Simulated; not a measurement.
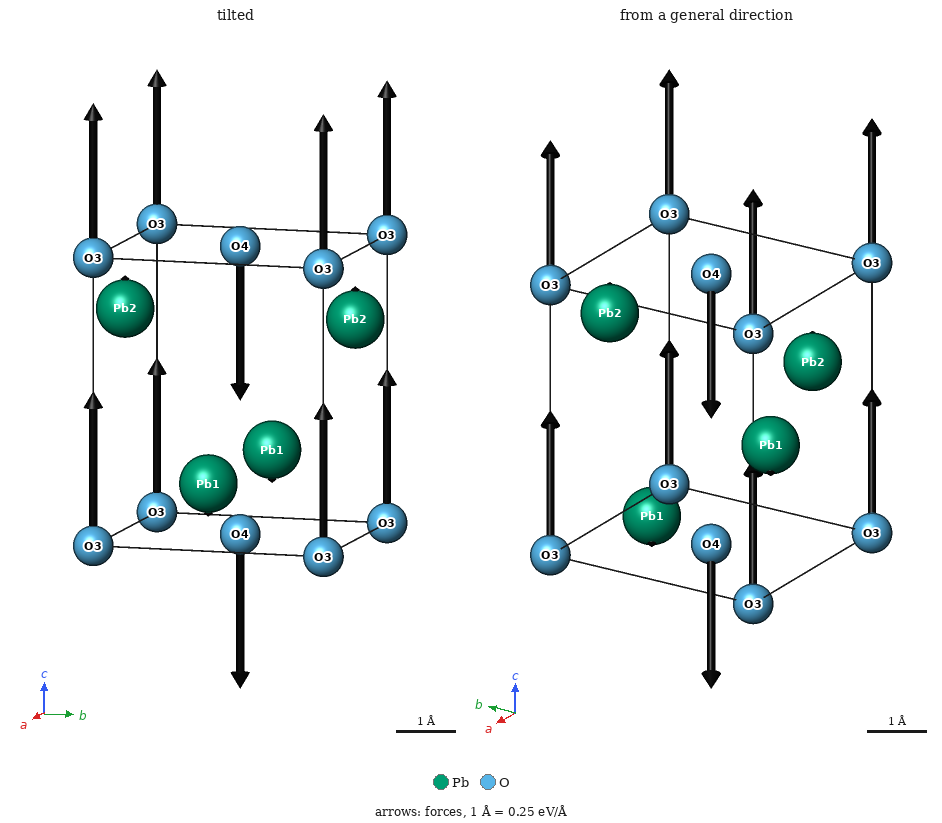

The image is a spheres-only drawing of a crystal, viewed slightly off an axis and from a general direction. The simulation cell is drawn as a box. The arrows are the computed forces on the atoms.

System: PbO. Theory: DFT LDA, scalar-relativistic, plane waves, PAW. Numerical settings: a basis cut at 420 eV, Brillouin-zone sampling on an 8×8×6 mesh, Gaussian smearing of 0.05 eV, no spin polarisation.

### Could this be the end point of a relaxation?

No. The atoms still feel forces of up to about 0.59 eV/Å, far above a usual threshold of 0.01 to 0.03 eV/Å.

### Which atom has the biggest force on it?

O3 and O4, about 0.59 eV/Å.

The model was built from a measured structure from the Crystallography Open Database. The cell was then strained or its atoms displaced on purpose. It went into a calculation with the program.

Timing: the LDA single point behind this (4 atoms in its input) took 9.9 s (wall time) on one thread (processor not recorded). The program was a development build.
